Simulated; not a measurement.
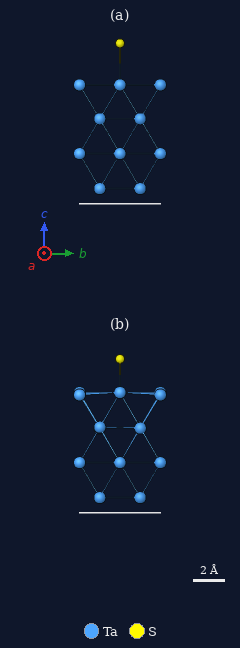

The structure of a slab of composition Ta16S (cut from the Im-3m phase) before (top) and after (bottom) a constrained relaxation, at one scale.

A ball-and-stick model of the cell of the calculation, outlined in the plane, without the vacuum (origin shifted), seen along the a axis.

Case: S put at a top Ta site. The slab is the (1 1 0) face of Ta with S on it. 8 atoms are held fixed.

All numbers below come from DFT PBE+D3(BJ), scalar-relativistic, plane waves, PAW. (plane-wave cutoff 420 eV; k-point mesh 6 × 6 × 1; occupations gaussian; smearing width 0.1 eV; no spin polarisation; dipole correction; atoms relaxed in a fixed cell; force threshold 0.03 eV/Å; at most 70 steps)

Summarise the run.

Answer. Over 5 geometry steps the energy falls by 1.381 eV per cell of the calculation. Largest force component left free by the constraints: 3.6 eV/Å at the start, 0.026 eV/Å at the end. The atom that moves furthest is the S atom (0.44 Å along the normal (−c)). Largest moves by element: S 0.44 Å, Ta 0.09 Å. The lattice vectors keep their values. Near-neighbour distances that change, for instance: S–Ta 2.760 → 2.244 Å, Ta–Ta 2.782 → 2.874 Å, Ta–Ta 3.231 → 3.314 Å, Ta–Ta 3.231 → 3.164 Å. Bond angles that change, for instance: Ta–Ta–Ta 180.0° → 173.7°, Ta–Ta–Ta 109.9° → 106.8°, Ta–Ta–Ta 109.9° → 112.8°.

Limits of the set-up: the periodic images lie only 5.7 Å apart, so the values are limited by the cell's size.

Cost: the PBE+D3(BJ) relaxation behind this (17 atoms in its input) needed 17 min of wall time on 2 threads of Arm Neoverse N1, with a peak memory of 1.9 GiB. Command: `dft run input.yaml --threads 2 --pin off --max-ram 5120MiB --backend cpu --events-out ev --progress --plain --runs-dir out`. The host was shared, and the program was a development build.
